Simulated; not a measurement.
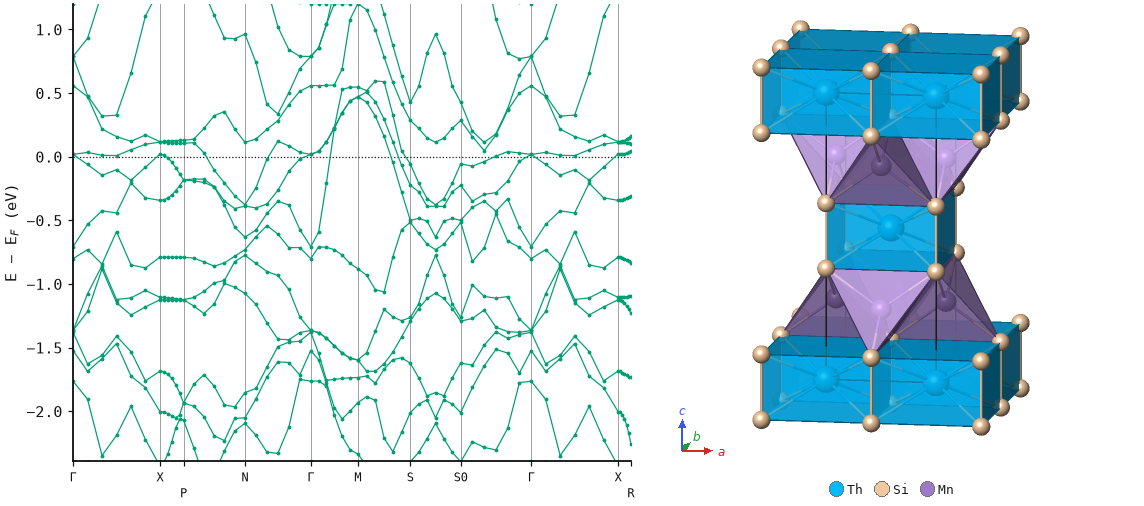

Band structure of ThMn$_{2}$Si$_{2}$, space group I4/mmm, 5 atoms in the cell, a database entry, rescaled, beside the structure. Level of theory: DFT with PBE, PAW plane waves, no spin polarisation, 9×9×9 k mesh, Fermi-Dirac smearing of 0.1 eV. Energies are counted from the Fermi level. The path runs straight from each named point to the next. The path has few k points, so lines between them are rough.

A metal: bands cross the Fermi level along this path. The last band that the electron count would fill rises to 0.51 eV above the Fermi level between M and S, leaving holes there, and the next band dips to 0.38 eV below it at N, holding electrons: an overlap of 0.89 eV. At S the nearest levels lie 0.06 eV below and 0.28 eV above the Fermi level.

The run has no spin polarisation, so a magnetic state may lie lower. The atoms aren't at rest in this cell (largest force 2.2 eV/Å), so the relaxed material can differ. The cell is at −10 GPa in this functional. Spin-orbit coupling is left out, which matters for Th.

Cost: the run behind this (5 atoms in its input) took 51 s of wall time on one thread (processor not recorded). The program was a development build.
